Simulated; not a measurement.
## Electronic structure of LiTiO2 in real space

```cif
data_structure
_symmetry_space_group_name_H-M 'P 1'
_symmetry_Int_Tables_number 1
_cell_length_a 2.8569
_cell_length_b 2.8569
_cell_length_c 14.7284
_cell_angle_alpha 90.000
_cell_angle_beta 90.000
_cell_angle_gamma 120.000
_cell_volume 104.11
loop_
_atom_site_label
_atom_site_type_symbol
_atom_site_fract_x
_atom_site_fract_y
_atom_site_fract_z
_atom_site_occupancy
Ti1 Ti 0.00000 0.00000 0.00000 1
Ti2 Ti 0.66667 0.33333 0.33333 1
Ti3 Ti 0.33333 0.66667 0.66667 1
O1 O 0.66667 0.33333 0.07932 1
O2 O 0.33333 0.66667 0.41266 1
O3 O 0.00000 0.00000 0.74599 1
O4 O 0.00000 0.00000 0.25401 1
O5 O 0.66667 0.33333 0.58734 1
O6 O 0.33333 0.66667 0.92068 1
Li1 Li 0.33333 0.66667 0.16667 1
Li2 Li 0.00000 0.00000 0.50000 1
Li3 Li 0.66667 0.33333 0.83333 1
```

Space group R-3m; a structure from a database of computed crystals, not necessarily the ambient phase; not relaxed (largest force 0.6 eV/Å); computed pressure about 11 GPa in this cell.

All numbers below come from Kohn-Sham DFT of a periodic cell, PBE, built-in PAW.

The density is the valence pseudo-density of a PAW calculation; it isn't the true density close to the nuclei.

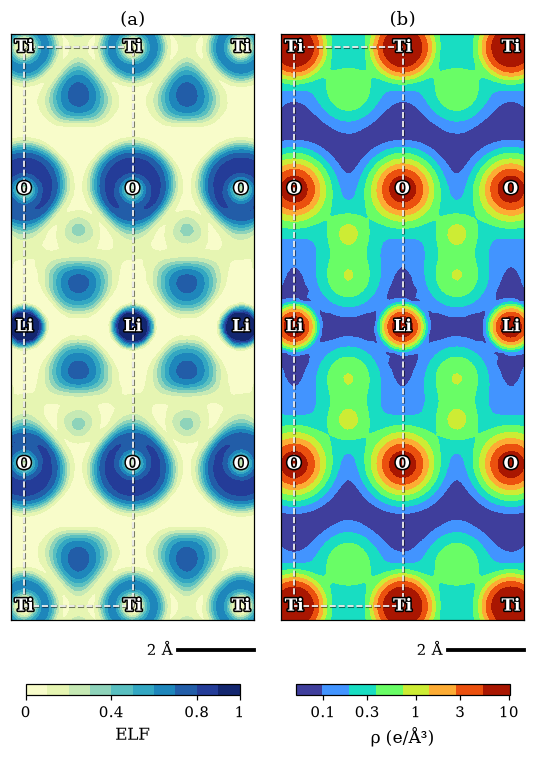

Figure 1. (a) electron localisation function; (b) valence pseudo-density on the (100) plane of the conventional cell.

Q: What do the fields say about this system?

A:
- Atoms in the plane: Ti, O and Li.
- Atoms just off the plane (Ti, 0.8 Å away, O, 0.8 Å away and Li, 0.8 Å away) can leave unmarked features too.
- Ti–Ti (2.86 Å): ρ at the midpoint is about 0.21 e/Å³; the ELF is about 0.10 at the midpoint; no shared electron pair shows on this line.
- Between the atoms the lowest density in this plane is 0.05 e/Å³.
- The features right at Ti and Li lie inside the PAW spheres, where the map follows smoothed inner orbitals and isn't to be read closely.

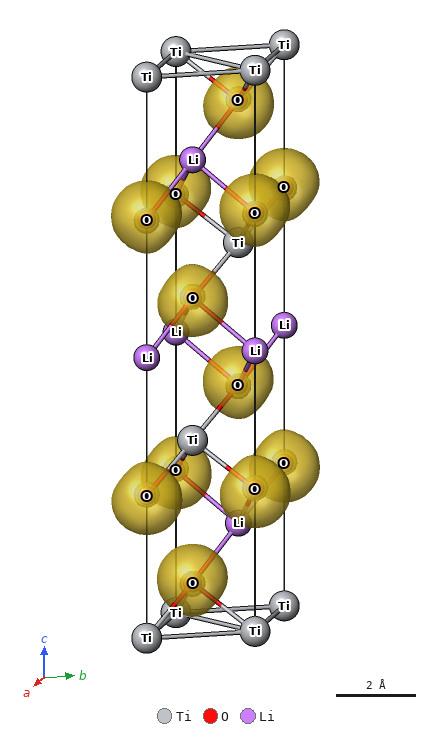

Figure 2. Isosurface of the ELF at 0.65 (yellow), seen slightly off an axis. Core shells and regions of very low density are left out. Sticks mark near contacts.

Q: Describe the localisation domains.

A: The ELF exceeds this value in six regions wrapped around O (the valence shell of each), counted in one cell of 12 atoms. Regions shared between cells count once.


Ti–O (2.02 Å): the ELF peaks at about 0.80 in the valence shell of O, 0.6 Å from its nucleus, and is about 0.15 at the midpoint; no shared electron pair shows on this line. Li–O (2.09 Å): the ELF peaks at about 0.85 in the valence shell of O, 0.6 Å from its nucleus, and is about 0.45 at the midpoint.

Q: Metal or insulator at this level of theory?

A: It has no gap at the Fermi level in this calculation; for some compounds with open d or f shells that is a failure of the functional, or of the magnetic order tried, and not a property.

The PBE single point behind this (4 atoms in its input) took 3.2 s (wall time) on 2 threads of Intel Xeon at 2.7 GHz, with a peak memory of 0.41 GiB. Command: `dft run input.yaml --threads 2 --pin off --max-ram 5120MiB --backend cpu --events-out ev --progress --plain --runs-dir out`. The host was shared with other jobs. The program was a development build.
